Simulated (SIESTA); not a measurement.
## Tl: 7 runs along one coordinate

System: Tl (2 atoms in the cell).
Method: Kohn-Sham DFT of a periodic cell, LDA, PseudoDojo 0.4 standard, converted to PSML, no spin polarisation (SIESTA 5.4.2).

The 7 runs differ only in the geometry, by an even scaling of the cell at fixed fractional positions. The structure derives from an entry of the Crystallography Open Database.

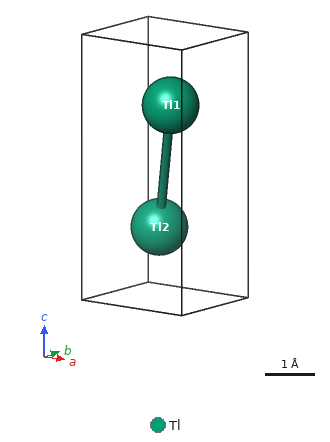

Figure 1. The structure of run 4 (ball-and-stick view of the cell of the calculation, seen slightly off an axis; atoms are numbered from 1 in the order of the input). An atom can appear more than once, as a periodic image.

**Input of run 4**
```
SystemName                      Thallium
SystemLabel                     Tl
NumberOfSpecies                 1
NumberOfAtoms                   2
%block ChemicalSpeciesLabel
  1  81 Tl
%endblock ChemicalSpeciesLabel

LatticeConstant                 1.0 Ang
%block LatticeVectors
     3.4560000000     0.0000000000     0.0000000000
    -1.7280000000     2.9929837955     0.0000000000
     0.0000000000     0.0000000000     5.5250000000
%endblock LatticeVectors
AtomicCoordinatesFormat         Fractional
%block AtomicCoordinatesAndAtomicSpecies
     0.6666666667     0.3333333333     0.7500000000  1  Tl
     0.3333333333     0.6666666667     0.2500000000  1  Tl
%endblock AtomicCoordinatesAndAtomicSpecies

%block kgrid.MonkhorstPack
    9   0   0  0.0
    0   9   0  0.0
    0   0   5  0.0
%endblock kgrid.MonkhorstPack
XC.Functional                   LDA
XC.Authors                      PW92
PAO.BasisSize                   DZP
PAO.EnergyShift                 0.003 Ry
Mesh.Cutoff                     500 Ry
OccupationFunction              FD
ElectronicTemperature           0.05 eV
MaxSCFIterations                120
SCF.MustConverge                false
SCF.Mixer.Method                Pulay
SCF.Mixer.Weight                0.25
SCF.Mixer.History               8
SCF.DM.Tolerance                5.0e-05
SCF.H.Tolerance                 1.0e-03 eV
WriteForces                     true
Charge.Mulliken                 end
BandLinesScale                  ReciprocalLatticeVectors
%block BandLines
    1    0.000000   0.000000   0.000000  \Gamma
   11    0.500000   0.000000   0.000000  M
    7    0.333333   0.333333   0.000000  K
   13    0.000000   0.000000   0.000000  \Gamma
    6    0.000000   0.000000   0.500000  A
   11    0.500000   0.000000   0.500000  L
    7    0.333333   0.333333   0.500000  H
   13    0.000000   0.000000   0.500000  A
    1    0.500000   0.000000   0.500000  L
    6    0.500000   0.000000   0.000000  M
    1    0.333333   0.333333   0.000000  K
    6    0.333333   0.333333   0.500000  H
%endblock BandLines
%block PAO.Basis
  Tl 4
  n=6 0 2
    6.602 0.000
  n=6 1 2
    9.500 0.000
  n=5 2 2
    4.511 0.000
  n=6 2 1
    9.500
%endblock PAO.Basis
```

Command:
```bash
siesta < Tl.fdf > Tl.out 2>&1
```

Run 6 has the same physical settings and fractional positions; its lattice vectors (Å) are:
```
   3.501479    0.000000    0.000000
  -1.750739    3.032370    0.000000
   0.000000    0.000000    5.597706
```

**Results, with one run withheld**

```csv
run,volume per atom (Å³),"free energy per atom, from the lowest run given (meV)",pressure (GPa)
1,26.860,1.83,1.05
2,27.432,0.00,0.01
3,28.003,1.62,−0.89
4,28.575,6.27,−1.68
5,29.146,13.50,−2.34
6,29.718,?,?
7,30.289,34.37,−3.43
```

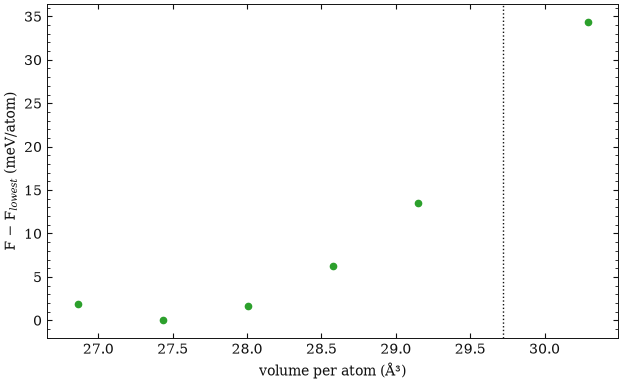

Figure 2. Free energy per atom of the runs given; the dotted line marks run 6.

What should run 6 give?

A cubic polynomial in V^(−2/3) (the Birch–Murnaghan form), fitted to the 6 runs given, misses them by at most 0.01 meV per atom. With x = V^(−2/3) − 0.10756 Å⁻², it reads F = 4.0949 − 3418.5 x + 6.9696e+05 x² + 6.4423e+06 x³ (meV per atom). At run 6 it gives 22.98 meV per atom, and the run itself gives 22.98. The slope of the fit gives a pressure −dF/dV of −2.94 GPa there, and the run prints −2.94 GPa. The fit has its minimum at 27.435 Å³ per atom, where V d²F/dV² gives 46.6 GPa. Cell shape and fractional positions are held, so this is the stiffness under even scaling; the relaxed bulk modulus wasn't computed.

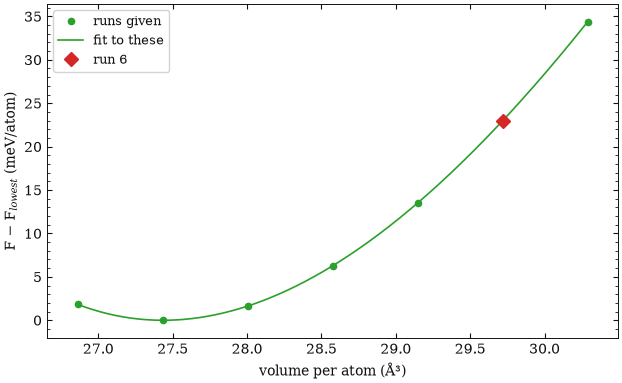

Figure 3. The fit and the withheld run.

**Some lines of the output (run 6)**
```
[...]
outcell: Cell volume (Ang**3)        :     59.4352
stepf: Fermi-Dirac step function
siesta: Etot    =     -3301.368001
siesta: FreeEng =     -3301.382711
        iscf     Eharris(eV)        E_KS(eV)     FreeEng(eV)     dDmax    Ef(eV) dHmax(eV)
siesta: E_KS(eV) =            -3301.5953
siesta: E_KS - E_eggbox =     -3301.5953
siesta: Etot    =     -3301.595300
siesta: FreeEng =     -3301.609732
siesta:         Fermi =      -4.498105
siesta: Cell volume =         59.435199 Ang**3
    Orbital volume contribution        =           3.897879 eV
```

Notes: Points of doubt noted for this run: mulliken charges of long orbitals. Spin–orbit coupling is left out, which matters for Tl. With a small basis of atomic orbitals these values can differ much from converged plane-wave results.

Wall-clock times with 2 atoms in the input: LDA single point (6 runs), 42 to 53 s each; LDA band structure, 54 s. They ran on one thread of Intel Xeon 6975P-C (Granite Rapids). The times give a sense of scale, and aren't a controlled comparison. The hosts were shared, so the times are rough.
